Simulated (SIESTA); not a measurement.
**A series of single points on MoPt$_{2}$**

System: MoPt$_{2}$ (Immm, 3 atoms in the cell).
Method: Kohn-Sham DFT of a periodic cell, PBEsol, PseudoDojo 0.4 standard, converted to PSML, no spin polarisation (SIESTA 5.4.2).

The 7 runs differ only in the geometry, by an even scaling of the cell at fixed fractional positions. The structure derives from an entry of the Crystallography Open Database.

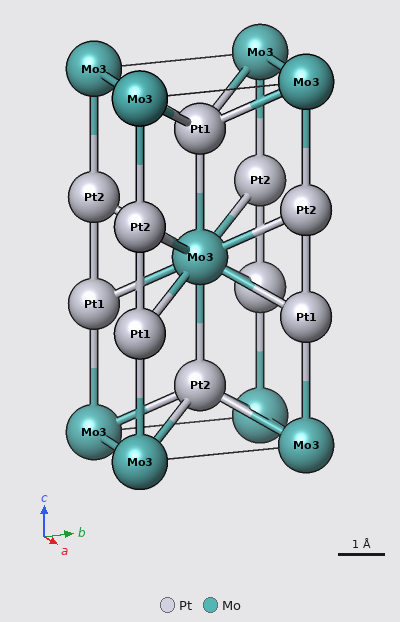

Figure 1. The structure of run 4 (ball-and-stick view of the cell 2 times as large as that of the calculation, set on its symmetry axes, seen slightly off an axis; atoms are numbered from 1 in the order of the input). An atom can appear more than once, as a periodic image.

**Input of run 4**
```
SystemName                      MoPt2
SystemLabel                     MoPt2
NumberOfSpecies                 2
NumberOfAtoms                   3
%block ChemicalSpeciesLabel
  1  78 Pt
  2  42 Mo
%endblock ChemicalSpeciesLabel

LatticeConstant                 1.0 Ang
%block LatticeVectors
    -1.3740000000     1.9575000000     4.1190000000
     1.3740000000    -1.9575000000     4.1190000000
     1.3740000000     1.9575000000    -4.1190000000
%endblock LatticeVectors
AtomicCoordinatesFormat         Fractional
%block AtomicCoordinatesAndAtomicSpecies
     0.3530000000     0.3530000000     0.0000000000  1  Pt
     0.6470000000     0.6470000000     0.0000000000  1  Pt
     0.0000000000     0.0000000000     0.0000000000  2  Mo
%endblock AtomicCoordinatesAndAtomicSpecies

%block kgrid.MonkhorstPack
   12   0   0  0.0
    0  12   0  0.0
    0   0  12  0.0
%endblock kgrid.MonkhorstPack
XC.Functional                   GGA
XC.Authors                      PBEsol
PAO.BasisSize                   DZP
PAO.EnergyShift                 0.003 Ry
Mesh.Cutoff                     800 Ry
OccupationFunction              FD
ElectronicTemperature           0.05 eV
MaxSCFIterations                120
SCF.MustConverge                false
SCF.Mixer.Method                Pulay
SCF.Mixer.Weight                0.25
SCF.Mixer.History               8
SCF.DM.Tolerance                5.0e-05
SCF.H.Tolerance                 1.0e-03 eV
WriteForces                     true
Charge.Mulliken                 end
Charge.Hirshfeld                end
Charge.Voronoi                  end
SaveRho                         true
SaveElectrostaticPotential      true
%block PAO.Basis
  Pt 5
  n=5 0 2
    2.732 0.000
  n=6 0 2
    7.268 0.000
  n=5 1 2
    3.260 0.000
  n=6 1 1
    7.268
  n=5 2 2
    5.669 0.000
  Mo 5
  n=4 0 2
    3.234 0.000
  n=5 0 2
    8.897 0.000
  n=4 1 2
    3.729 0.000
  n=5 1 1
    8.897
  n=4 2 2
    6.735 0.000
%endblock PAO.Basis
```

Command:
```bash
siesta MoPt2.fdf > MoPt2.out 2>&1
```

Run 2 has the same physical settings and fractional positions; its lattice vectors (Å) are:
```
  -1.355430    1.931044    4.063331
   1.355430   -1.931044    4.063331
   1.355430    1.931044   -4.063331
```

**Results, with one run withheld**

```csv
run,volume per atom (Å³),"free energy per atom, from the lowest run given (meV)",pressure (GPa)
1,13.885,197.11,43.34
2,14.180,?,?
3,14.476,73.27,24.57
4,14.771,35.50,16.53
5,15.067,11.84,9.31
6,15.362,0.53,3.13
7,15.658,0.00,−2.43
```

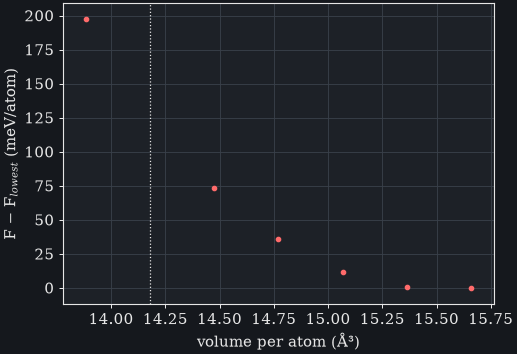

Figure 2. Free energy per atom of the runs given; the dotted line marks run 2.

Estimate the energy of run 2 from the others.

A cubic polynomial in V^(−2/3) (the Birch–Murnaghan form), fitted to the 6 runs given, misses them by at most 0.13 meV per atom. With x = V^(−2/3) − 0.16552 Å⁻², it reads F = 27.988 + 12197 x + 1.3008e+06 x² + 4.2861e+06 x³ (meV per atom). At run 2 it gives 126.49 meV per atom, and the run itself gives 126.57. The slope of the fit gives a pressure −dF/dV of 33.43 GPa there, and the run prints 33.41 GPa. The fit has its minimum at 15.520 Å³ per atom, where V d²F/dV² gives 294 GPa. Cell shape and fractional positions are held, so this is the stiffness under even scaling; the relaxed bulk modulus wasn't computed.

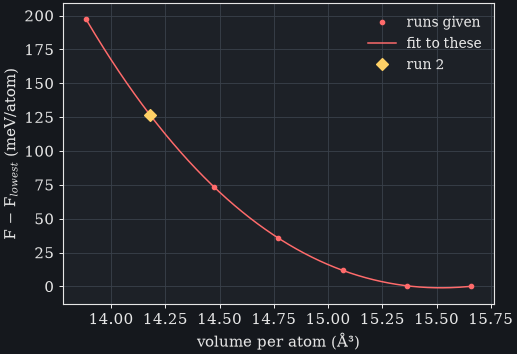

Figure 3. The fit and the withheld run.

**Some lines of the output (run 2)**
```
[...]
outcell: Cell volume (Ang**3)        :     42.5414
stepf: Fermi-Dirac step function
siesta: Etot    =     -9010.306071
siesta: FreeEng =     -9010.319857
        iscf     Eharris(eV)        E_KS(eV)     FreeEng(eV)     dDmax    Ef(eV) dHmax(eV)
siesta: E_KS(eV) =            -9016.5064
siesta: E_KS - E_eggbox =     -9016.5064
siesta: Etot    =     -9016.506436
siesta: FreeEng =     -9016.520562
siesta:         Fermi =      -3.565946
siesta: Cell volume =         42.541375 Ang**3
    Orbital volume contribution        =           3.488361 eV
```

Notes: Points of doubt noted for this run: mulliken charges of long orbitals. Spin–orbit coupling is left out, which matters for Pt. With a small basis of atomic orbitals these values can differ much from converged plane-wave results.

Timing: 7 timed runs behind this (PBEsol single point; inputs of 3 atoms) took 3.5 to 3.8 min of wall time each (median 3.7 min), on one thread of Arm Neoverse V2. The hosts were shared, so the times are rough.
